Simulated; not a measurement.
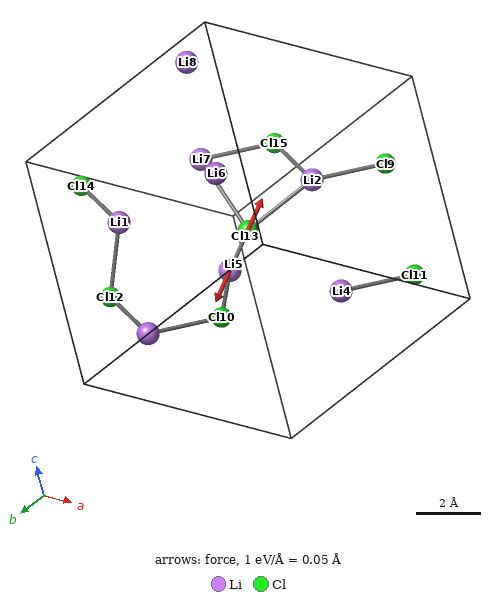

Starting geometry of a defect cell of composition Li8Cl7 (started half-way along a vacancy jump, in the symmetry of that start) with the computed forces as red arrows. A ball-and-stick model of the cell of the calculation (origin shifted), seen from a free direction.

Theory: DFT PBE, scalar-relativistic, plane waves, PAW.

Input file:
```yaml
crystal:
  lattice:
    - [-1.9626901213, 3.3994790095, -6.2893910683]
    - [-1.9626901213, 3.3994790095, 6.2893910683]
    - [7.8507604851, 1.0e-10, 0.0]
  atoms:
    - { symbol: Li, position: [0.7277722151, 0.6055611183, 0.3333333333] }
    - { symbol: Li, position: [0.2277722151, 0.1055611183, 0.3333333333] }
    - { symbol: Li, position: [0.7277722151, 0.6055611183, 0.8333333333] }
    - { symbol: Li, position: [0.2277722151, 0.1055611183, 0.8333333333] }
    - { symbol: Li, position: [0.1444388817, 0.5222277849, 0.1666666667] }
    - { symbol: Li, position: [0.6444388817, 0.0222277849, 0.1666666667] }
    - { symbol: Li, position: [0.1444388817, 0.5222277849, 0.6666666667] }
    - { symbol: Li, position: [0.6444388817, 0.0222277849, 0.6666666667] }
    - { symbol: Cl, position: [0.4180606183, 0.9152727151, 0.3333333333] }
    - { symbol: Cl, position: [0.9180606183, 0.4152727151, 0.8333333333] }
    - { symbol: Cl, position: [0.4180606183, 0.9152727151, 0.8333333333] }
    - { symbol: Cl, position: [0.8347272849, 0.8319393817, 0.1666666667] }
    - { symbol: Cl, position: [0.1263939516, 0.3736060484, 0.25] }
    - { symbol: Cl, position: [0.8347272849, 0.8319393817, 0.6666666667] }
    - { symbol: Cl, position: [0.3347272849, 0.3319393817, 0.6666666667] }
basis:
  ecutwfc: 420
kpoints:
  mp_grid: { grid: [4, 4, 4] }
hamiltonian:
  xc: pbe
scf:
  occupations: { method: gaussian, width: 0.05 }
output:
  forces: true
  stress: true
  eigenvalues: true
  write_density: true
  write_potential: true
  elf: true
  volumetric_format: npy
relax:
  adjacent_minimum: "off"
  f_tol: 0.02
  max_steps: 60
  escape_saddle: false
```

Launched with:
```bash
dft run input.yaml --threads 4 --pin off --max-ram 9216MiB --backend cpu --events-out ev --progress --plain --runs-dir out
```

Question: Is this structure relaxed? If not, where do the atoms go?

Answer: It isn't relaxed: the largest force vector, on Cl atoms, is 22.54 eV/Å. The final displacements have little in common with the starting forces (cosine between the two patterns 0.01). The largest move is that of Cl13, 1.80 Å roughly along [3 0 −1]. By element the largest moves are Cl 1.80 Å, Li 0.15 Å. The lattice vectors keep their values. Some distances before and after: Li7–Cl13 3.109 → 4.589 Å, Li1–Cl13 3.793 → 2.384 Å, Li4–Cl13 3.793 → 2.390 Å, Li5–Cl13 1.399 → 2.390 Å. New near contacts form: Li1–Cl13 (3.79 → 2.38 Å), Li4–Cl13 (3.79 → 2.39 Å). Bond angles that change, for instance: Cl9–Li2–Cl13 154.0° → 107.8°, Li2–Cl13–Li5 151.9° → 108.1°, Cl12–Li2–Cl13 85.7° → 110.9°. After 13 accepted moves (14 points after the start) the energy has fallen by 6.087 eV per cell of the calculation. Largest force component: 16 eV/Å at the start, 0.015 eV/Å at the end. 1 step only repeated the SCF at the same geometry.

Limits of the set-up: the cell has an odd number of electrons but was run without spin polarisation; the periodic images lie only 7.4 Å apart, so the values are limited by the cell's size.

Time and hardware: the PBE relaxation behind this (15 atoms in its input) took 2.1 min (wall time) on 4 threads (processor not recorded). The program was a development build.
